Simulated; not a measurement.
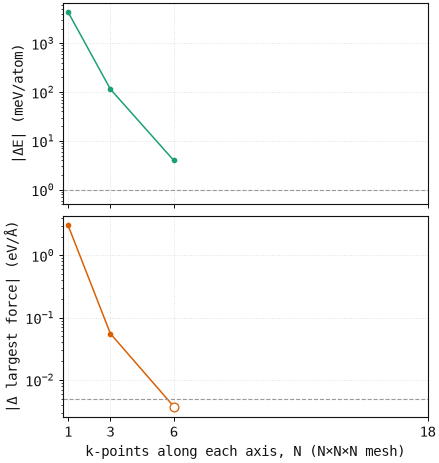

Scan of the k-point mesh.
InGaP2 (R3m, 4 atoms in the cell); DFT PBEsol, scalar-relativistic, plane waves, PAW; cutoff 420 eV, Gaussian smearing of 0.02 eV.
ΔE is the free energy less its value at the densest setting, 18×18×18.
Dashed lines or grey bands mark the tolerance: 1 meV/atom and 0.005 eV/Å.
On logarithmic panels, open markers lie below the reference value and filled ones above.

**From which setting is the free energy converged to 1 meV/atom?**

The free energy at the last setting but one, 6×6×6, is still more than 1 meV/atom from the densest setting's value, so the scan doesn't show it converged. It is off by 4300 meV/atom at 1×1×1, 110 meV/atom at 3×3×3 and 4 meV/atom at 6×6×6 (always above it). The system has a gap at this level.

**How does the largest force behave (tolerance 0.005 eV/Å)?**

The largest force is within 0.005 eV/Å of the densest setting's value from 6×6×6 on. That rests on a single mesh and may be a chance crossing. It is off by 3 eV/Å at 1×1×1 and 0.055 eV/Å at 3×3×3.

Time and hardware: 4 timed runs behind this (PBEsol single point; inputs of 4 atoms) took 0.98 s to 1.9 min of wall time each, on one thread of Arm Neoverse V2. The hosts were shared with other jobs. The program was a development build.
